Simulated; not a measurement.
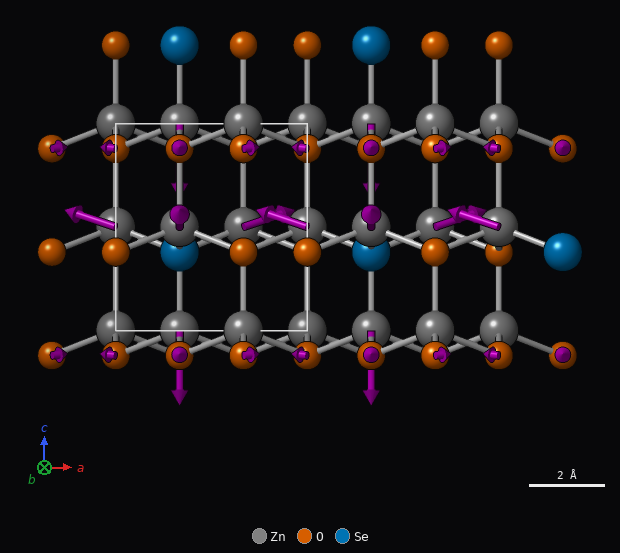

This is a relaxation of crystalline Zn6SeO5 (set up in P31m). The starting structure is drawn; purple arrows show the displacements (the part carried along by the change of the cell is left out), magnified 5 times.

A ball-and-stick model of the cell of the calculation, reduced to other axes, repeated 2 × 1 × 1 with one cell outlined, seen along the b axis. Lengths and directions refer to the drawn axes.

Case: 1 of 6 O sites taken by Se, cell and atoms relaxed.

These are results of an electronic-structure code, DFT PBE, scalar-relativistic, plane waves, PAW, not measurements. Set-up: plane-wave cutoff 420 eV; k-point mesh 6 × 6 × 6; occupations gaussian; smearing width 0.02 eV; no spin polarisation; cell and atoms relaxed; force threshold 0.015 eV/Å; at most 60 steps.

Describe the change and its energy.

A Zn atom moves most relative to the cell: 0.41 Å along −c. By element the largest moves are Zn 0.41 Å, O 0.10 Å, Se 0.02 Å. The volume changes by −0.8 %, with a = b 5.902 → 5.896 Å (−0.1 %), c 5.519 → 5.487 Å (−0.6 %). Near-neighbour distances that change, for instance: Se–Zn 3.431 → 3.021 Å, Se–Zn 2.088 → 2.466 Å, Se–Zn 2.079 → 2.417 Å, O–Zn 2.079 → 1.977 Å. Bond angles that change, for instance: O–Zn–Se 108.9° → 96.9°, O–Zn–Se 110.1° → 101.1°, O–Zn–O 110.1° → 118.6°. The space group stays P31m (No. 157). Over 6 accepted moves (7 points after the start) the energy falls by 2.726 eV per cell of the calculation. Largest force component: 4.8 eV/Å at the start, 0.0035 eV/Å at the end. Pressure: 4.87 GPa at the start and −0.02 GPa at the end. At 1 point the geometry stayed and the basis and grid were re-selected for the new cell (energy shift of 4.1 meV per cell of the calculation at most each time).

The PBE cell relaxation behind this (12 atoms in its input) took 2.9 min of wall time on 2 threads of AMD EPYC 7R43 (Zen 3), with a peak memory of 0.71 GiB. Command: `dft run input.yaml --threads 2 --pin off --max-ram 5120MiB --backend cpu --events-out ev --progress --plain --runs-dir out`. The host was shared, so the time is rough. The program was a development build.
